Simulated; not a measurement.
Input of the run:

```
crystal:
  lattice:
    - [0.0, 4.00372, 4.00372]
    - [4.00372, 0.0, 4.00372]
    - [4.00372, 4.00372, 0.0]
  atoms:
    - { symbol: Ag, position: [0.625, 0.625, 0.625] }
    - { symbol: Ag, position: [0.125, 0.625, 0.625] }
    - { symbol: Ag, position: [0.625, 0.625, 0.125] }
    - { symbol: Ag, position: [0.625, 0.125, 0.625] }
    - { symbol: Na, position: [0.0, 0.0, 0.0] }
    - { symbol: Na, position: [0.25, 0.25, 0.25] }
  symmetry: { tolerance: 0.0003 }
kpoints:
  mp_grid: { grid: [7, 7, 7], shift: [0, 0, 0] }
  band_path:
    path:
      - [0.0, 0.0, 0.0]
      - [0.5, 0.0, 0.5]
      - [0.625, 0.25, 0.625]
      - [0.375, 0.375, 0.75]
      - [0.0, 0.0, 0.0]
      - [0.5, 0.5, 0.5]
      - [0.5, 0.25, 0.75]
      - [0.5, 0.0, 0.5]
    npoints: 10
magnetization:
  spin_polarized: false
scf:
  occupations: { method: fermi_dirac }
  lower_state_search: "off"
  max_iter: 200
hamiltonian:
  pseudopotentials: { kind: paw }
  xc: pbe
basis:
  ecutwfc: 420
  fft_grid_basis: typed
output:
  forces: true
  stress: true
  eigenvalues: true
  bader: true
  populations: true
  elf: true
  write_potential: true
  volumetric_format: npy
  dos:
    e_range: [-12, 8]
    de: 0.05
    projected: { site_lists: { Ag: [Ag], Na: [Na] } }
checkpoint:
  read: saved_state
```

Launched with:
```bash
dft run input.yaml --threads 1 --pin off --max-ram 2560MiB --backend cpu --events-out ev --progress --plain --runs-dir out
```

Predict the main features of the band structure and density of states. The path is Γ–X–U–K–Γ–L–W–X.

A metal: 3 bands cross the Fermi level along this path. Bands cross the Fermi level on every line of the path. At W the nearest levels lie 1.20 eV below and 2.95 eV above the Fermi level. The density of states at the Fermi level is about 1.7 per eV and cell (mean within 0.25 eV), or 0.29 per atom.

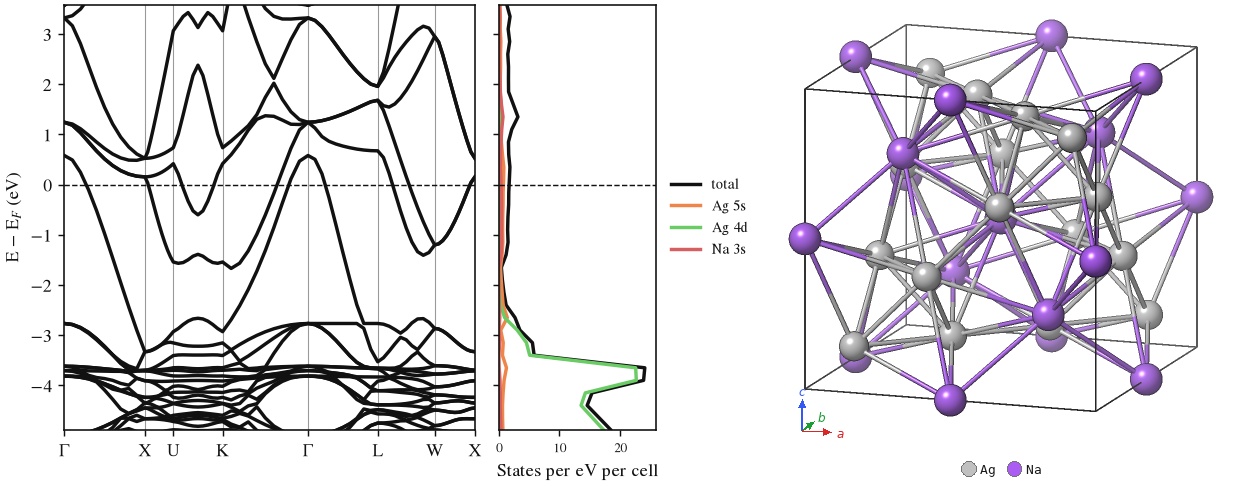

Band structure and density of states, beside the structure. Energies are counted from the Fermi level. The path runs straight from each named point to the next. The partial curves are projected on Löwdin-orthogonalised atomic shells; they sum to less than the total at higher energies, where shells without a projector contribute.

Timing: the calculation behind this (6 atoms in its input) needed 40 s on one thread of Arm Neoverse V1, with a peak memory of 0.54 GiB. The host was shared, so the time is rough. The program was a development build.
